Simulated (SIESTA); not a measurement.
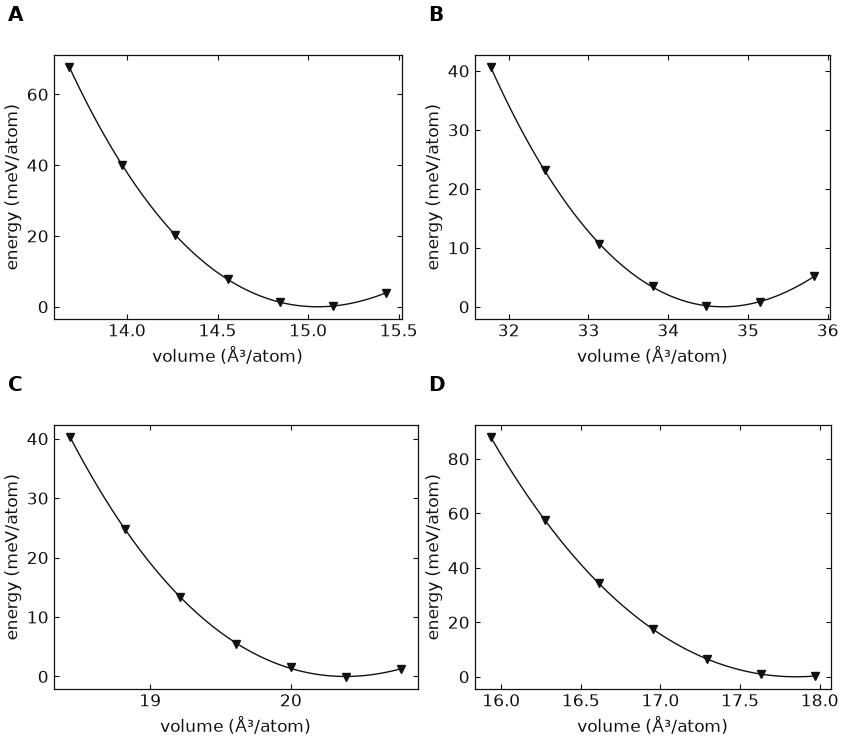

Each panel shows the energy against volume for one of these solids: CuAu, P4/mmm (No. 123); Ge, Cmmm (No. 65); LaC₂, I4/mmm (No. 139); Sn, Fd-3m (No. 227).

Calculation (SIESTA 5.4.2): DFT in numerical atomic orbitals with pseudopotentials, no spin polarisation; energies at scaled volumes of the given cell, shape and fractions fixed, counted from the fit's minimum, third-order Birch-Murnaghan fit. Level: PBE.

Question: Match the panels to the solids.

Answer: A is CuAu (energy from 0.17 meV/atom to 67.66 meV/atom, V0 15.05 Å³/atom, B0 141 GPa); B is Sn (energy from 0.18 meV/atom to 40.61 meV/atom, V0 34.68 Å³/atom, B0 46 GPa); C is Ge (energy from −0.05 meV/atom to 40.22 meV/atom, V0 20.39 Å³/atom, B0 56.4 GPa); D is LaC₂ (energy from 0.27 meV/atom to 87.91 meV/atom, V0 17.85 Å³/atom, B0 114 GPa).

For CuAu, limits of the calculation: mulliken charges of long orbitals; short basis over semicore shells; spin-orbit coupling left out, heavy elements; the atomic fractions, and in a volume scan the shape, are frozen while scaling, which makes layered, chain and framework solids too stiff.

For Ge, limits of the calculation: mulliken charges of long orbitals; the atomic fractions, and in a volume scan the shape, are frozen while scaling, which makes layered, chain and framework solids too stiff.

For LaC₂, limits of the calculation: mulliken charges of long orbitals; the atomic fractions, and in a volume scan the shape, are frozen while scaling, which makes layered, chain and framework solids too stiff.

For Sn, limits of the calculation: short basis over semicore shells; valence orbitals made in semicore potential.

Run times: 4 timed runs behind this (PBE equation of state) took 3.8 to 27 min of wall time each, on one thread of various Arm Neoverse and Intel Xeon processors. The hosts were shared, so the times are rough.
